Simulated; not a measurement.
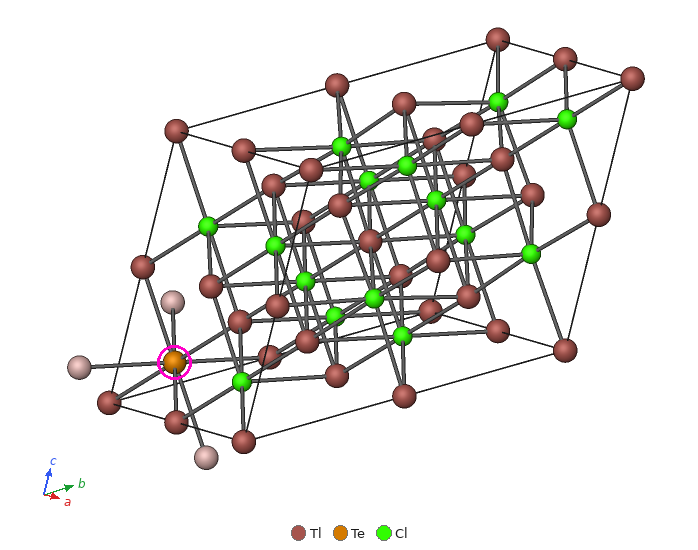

A ball-and-stick rendering, viewed slightly off an axis. The box is the simulation cell; atoms on or close to its faces, edges and corners are drawn wherever they repeat. The neighbours of the ringed atom that lie outside the box are added in fainter colours.

The composition is Tl16TeCl15.

**Give the coordination environment of Cl.**

Eight Tl in a cubic arrangement.

**Look at the ringed atom: what is it and what does it bond to?**

It is the only tellurium atom in the cell, bonded to eight Tl in a cubic arrangement.

**Describe the connectivity.**

The bonds build a three-dimensional framework.

Origin of the cell: a structure listed in the Materials Project, repeated into a supercell with a point defect put in. The atoms were relaxed in a fixed cell with DFT, PBE, plane-wave PAW, scalar-relativistic.

The run behind this (32 atoms in its input) needed 1.9 min of wall time on one thread of Arm Neoverse V1. The host was shared, and the program was a development build.
